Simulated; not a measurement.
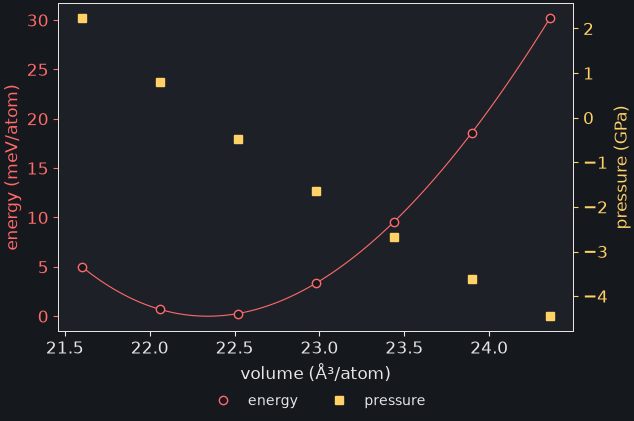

Calculation: all-electron LAPW DFT, no spin polarisation; energies at scaled volumes of the given cell, shape and fractions fixed, counted from the fit's minimum, third-order Birch-Murnaghan fit. Level: PBEsol.

```json
{"setting": "k mesh", "value": "8×8×8"}
{"setting": "occupations", "value": "Fermi–Dirac"}
{"setting": "smearing width", "value": "0.05 eV"}
{"setting": "potentials", "value": "all electron LAPW, scalar relativistic"}
{"setting": "program settings", "value": "basis error eV/atom 0.0005"}
```

Cell as given: a = 4.021 Å, b = 4.021 Å, c = 4.021 Å, α = 60.00°, β = 60.00°, γ = 60.00°; 2 atoms.

Energy and pressure against volume for CaS, space group Fm-3m (No. 225).

A third-order Birch–Murnaghan fit gives V0 = 22.34 Å³/atom, B0 = 61.7 GPa and B′ = 4.2. The energy is 5.01 meV/atom at volume 21.60 Å³/atom and 30.18 meV/atom at 24.36 Å³/atom; the lowest computed point is at volume 22.52 Å³/atom (0.27 meV/atom), in a single well. The pressure falls from 2.23 GPa at volume 21.60 Å³/atom to −4.45 GPa at 24.36 Å³/atom, and changes sign near 22.35 Å³/atom.

Cost: the PBEsol equation of state behind this (2 atoms in its input) took 24 s of wall time on one thread of Arm Neoverse V2. The host was shared with other jobs. The program was a development build.
